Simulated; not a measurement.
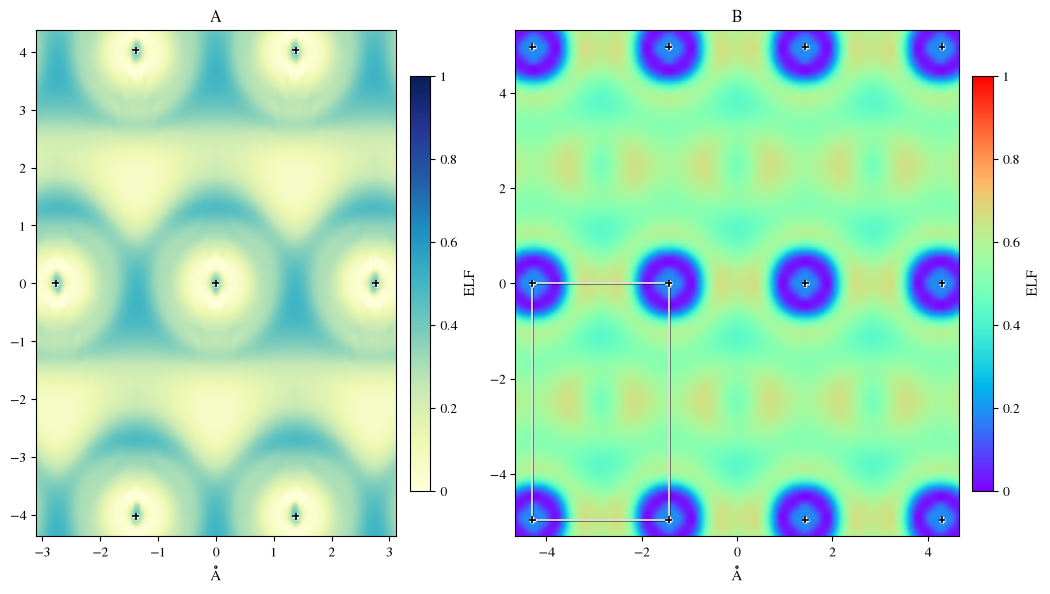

The ELF of 2 systems, each on a plane through atoms (crosses mark nuclei in the plane).

Method: Kohn-Sham DFT of a periodic cell, r2SCAN, built-in PAW.

System 1: Ga, the (001) plane of the conventional cell. Space group C2/c.

System 2: Al, the (010) plane of the conventional cell. Space group P6₃/mmc; a cell that goes back to a database of computed crystals (as listed there, or changed since), not necessarily the ambient phase; computed pressure about −7 GPa in this cell.

```
Al
1.0
     2.86762    0.00000    0.00000
    -1.43381    2.48343    0.00000
     0.00000    0.00000    4.96230
Al
2
Cartesian
  0.0000 1.6556 1.2406
  1.4338 0.8278 3.7217
```

Q: Match each panel to its system.

A: Panel A is system 1, Ga: the plane holds Ga. Ga–Ga (2.77 Å): the ELF is about 0.50 at the midpoint. Panel B is system 2, Al: the plane holds Al. Al–Al (2.87 Å): the ELF peaks at about 0.65 between the atoms.

Run times: of two timed runs behind this (r2SCAN single point; inputs of 2 atoms), the shorter took 2.8 s of wall time and the longer 24 s, on one thread of Intel Xeon at 2.3 GHz. The hosts were shared, and the program was a development build.
